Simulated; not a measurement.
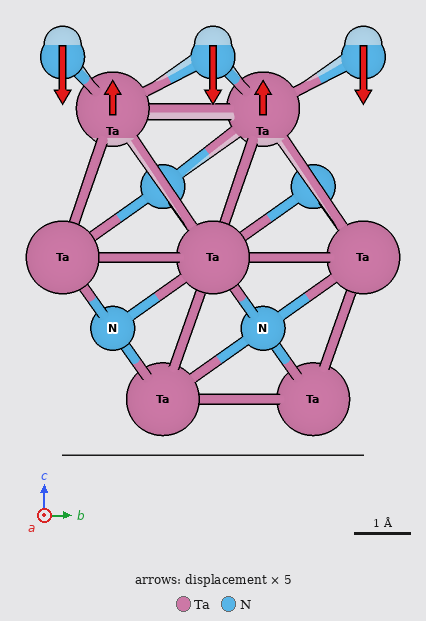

This is a constrained relaxation of a slab of composition TaN (cut from the Fm-3m phase). The starting structure is drawn faded, the final one solid; red arrows show the displacements, 5 times their true length.

The picture is a ball-and-stick view of the cell of the calculation, outlined in the plane, without the vacuum (origin shifted), seen along the a axis.

Case: clean slab, lower planes held. The slab is the (1 1 1) face of TaN. 12 atoms are held fixed.

Theory: DFT PBE+D3(BJ), scalar-relativistic, plane waves, PAW.

Input file:
```yaml
crystal:
  lattice:
    - [6.2014901195, 0.0, 0.0]
    - [-3.1007450597, 5.3706479848, 0.0]
    - [0.0, 0.0, 22.329369349]
  atoms:
    - { symbol: Ta, position: [0.1666666667, 0.3333333333, 0.3582725457] }
    - { symbol: Ta, position: [0.1666666667, 0.8333333333, 0.3582725457] }
    - { symbol: Ta, position: [0.6666666667, 0.3333333333, 0.3582725457] }
    - { symbol: Ta, position: [0.6666666667, 0.8333333333, 0.3582725457] }
    - { symbol: "N", position: [0.3333333333, 0.1666666667, 0.4149635274] }
    - { symbol: "N", position: [0.3333333333, 0.6666666667, 0.4149635274] }
    - { symbol: "N", position: [0.8333333333, 0.1666666667, 0.4149635274] }
    - { symbol: "N", position: [0.8333333333, 0.6666666667, 0.4149635274] }
    - { symbol: Ta, position: [0.5, 0.5, 0.4716545091] }
    - { symbol: Ta, position: [0.5, 0.0, 0.4716545091] }
    - { symbol: Ta, position: [0.0, 0.5, 0.4716545091] }
    - { symbol: Ta, position: [0.0, 0.0, 0.4716545091] }
    - { symbol: "N", position: [0.6666666667, 0.3333333333, 0.5283454909] }
    - { symbol: "N", position: [0.6666666667, 0.8333333333, 0.5283454909] }
    - { symbol: "N", position: [0.1666666667, 0.3333333333, 0.5283454909] }
    - { symbol: "N", position: [0.1666666667, 0.8333333333, 0.5283454909] }
    - { symbol: Ta, position: [0.8333333333, 0.6666666667, 0.5850364726] }
    - { symbol: Ta, position: [0.8333333333, 0.1666666667, 0.5850364726] }
    - { symbol: Ta, position: [0.3333333333, 0.6666666667, 0.5850364726] }
    - { symbol: Ta, position: [0.3333333333, 0.1666666667, 0.5850364726] }
    - { symbol: "N", position: [0.0, 0.5, 0.6417274543] }
    - { symbol: "N", position: [0.0, 0.0, 0.6417274543] }
    - { symbol: "N", position: [0.5, 0.5, 0.6417274543] }
    - { symbol: "N", position: [0.5, 0.0, 0.6417274543] }
basis:
  ecutwfc: 420
kpoints:
  mp_grid: { grid: [4, 4, 1] }
hamiltonian:
  xc: pbe
  dispersion: d3bj
scf:
  occupations: { method: gaussian, width: 0.1 }
output:
  forces: true
  eigenvalues: true
  write_density: true
  write_potential: true
  elf: true
  volumetric_format: npy
relax:
  adjacent_minimum: "off"
  f_tol: 0.03
  max_steps: 70
  constraints: [{ sites: [0, 1, 2, 3, 4, 5, 6, 7, 8, 9, 10, 11] }]
efield:
  axis: 3
  dipole_correction: true
  ramp_width: 0.04
```

Launched with:
```bash
dft run input.yaml --threads 4 --pin off --max-ram 10240MiB --backend cpu --events-out ev --progress --plain --runs-dir out
```

Which element moves most?

Answer. Nitrogen: up to 0.22 Å, against 0.13 Å for tantalum.

What happened in the run?

Answer. The largest moves, 0.22 Å, are those of N21, N22, N23 and N24. N21 goes along the normal (−c). Largest moves by element: N 0.22 Å, Ta 0.13 Å. The lattice vectors keep their values. Near-neighbour distances that change, for instance: Ta17–N21 2.193 → 2.012 Å, Ta10–Ta18 3.101 → 3.208 Å, N13–Ta17 2.193 → 2.271 Å. Bond angles that change, for instance: Ta17–N23–Ta19 90.0° → 100.8°, Ta17–N16–Ta19 90.0° → 86.1°, Ta10–N16–Ta17 180.0° → 177.3°. Over 4 geometry steps the energy falls by 3.656 eV per cell of the calculation. The largest force component left free by the constraints goes from 5.5 to 0.003 eV/Å.

A run of the PBE+D3(BJ) relaxation behind this (24 atoms in its input) needed 80 s of wall time on 4 threads of Arm Neoverse V1, with a peak memory of 1.7 GiB. The host was shared, so the time is rough. The program was a development build.
